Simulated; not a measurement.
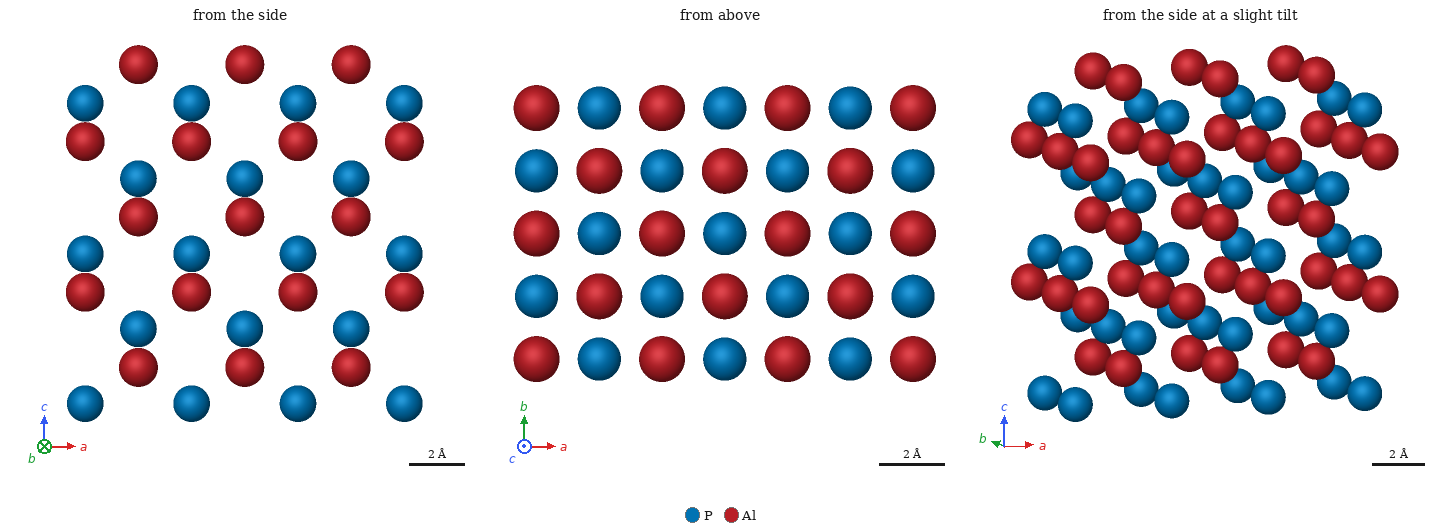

A spheres-only picture of a periodic slab, seen from the side, from above and from the side at a slight tilt. The surface normal points up in side views; the vacuum is left out. 3×2 cells are drawn in the plane, with atoms at the edges repeated.

The cell holds 5 Al, 5 P. The slab was cut from bulk AlP (F-43m).

**With which atoms do the two faces end?**

The top face ends in Al, the bottom face in P. The faces differ, so the slab can carry a dipole.

**Read the thickness off the scale bar.**

About 12 Å from the lowest to the highest atom.

**What layers make up the slab, from top to bottom?**

Ten planes: Al / P / Al / P / Al / P / Al / P / Al / P.

**Index the surface.**

(1 0 0).

Setup: unnamed code, DFT PBE, scalar-relativistic, plane waves, PAW; E_cut = 420 eV, a 7×7×1 mesh of k-points, Gaussian smearing of 0.05 eV, no spin polarisation.

**How much energy takes an electron from the Fermi level to the vacuum on each side?**

4.87 eV at the top and 6.47 eV at the bottom.

It derives from a structure as deposited in the Crystallography Open Database, from which, or from its relaxed cell, a slab was cut. The atoms were relaxed in a fixed cell with DFT PBE, scalar-relativistic, plane waves, PAW.

The PBE relaxation behind this (10 atoms in its input) needed 3.1 min on one thread of Intel Xeon at 2.5 GHz (Skylake/Cascade Lake), with a peak memory of 0.59 GiB. Command: `dft run input.yaml --threads 1 --pin off --max-ram 2560MiB --backend cpu --events-out ev --progress --plain --runs-dir out`. The host was shared with other jobs. The program was a development build.
